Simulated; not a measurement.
The structure in question:

```yaml
crystal:
  lattice:
    - [4.14928, 0.00000, 0.00000]
    - [0.00000, 4.14928, 0.00000]
    - [0.00000, 0.00000, 4.14928]
  atoms:
    - { symbol: Na, position: [0.00000, 0.00000, 0.00000] }
    - { symbol: Na, position: [0.50000, 0.50000, 0.50000] }
```

> Characterise the structure given above.

The element is sodium. The structure has Im-3m (No. 229) symmetry and a body-centred cubic lattice. The arrangement is known as body-centred cubic (W type). The cell holds two atoms. The coordination shell of Na holds eight Na in a cubic arrangement at 3.59 Å. The bonds build a three-dimensional framework.

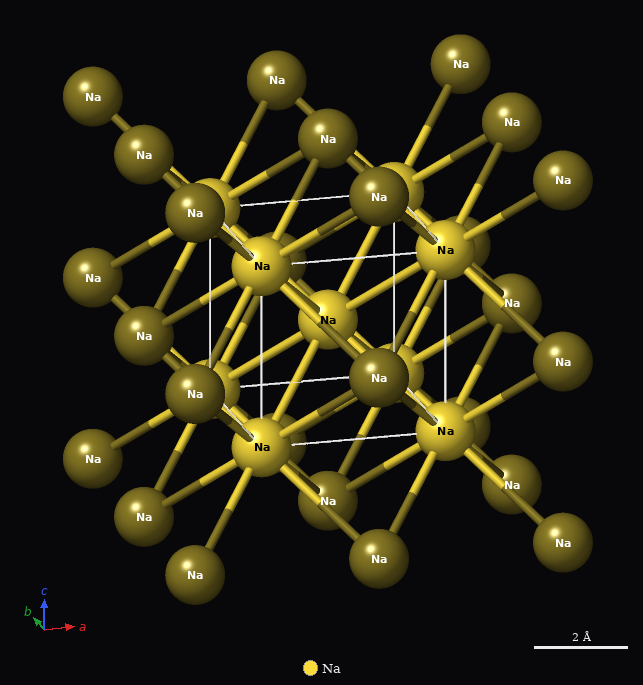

The crystal in a ball-and-stick representation, seen slightly off an axis. The wireframe shows the conventional unit cell. Outside the box, the atoms bonded to those within are drawn, in fainter colours.

It goes back to a measured structure from the Crystallography Open Database. The cell was then strained or its atoms displaced on purpose. An electronic-structure calculation with the program was run on it.

The run behind this took 1.4 s of wall time on one thread of Arm Neoverse V2, with a peak memory of 0.28 GiB. Command: `dft run input.yaml --threads 1 --pin off --max-ram 3072MiB --backend cpu --events-out ev --progress --plain --runs-dir out`. The host was shared, so the time is rough. The program was a development build.
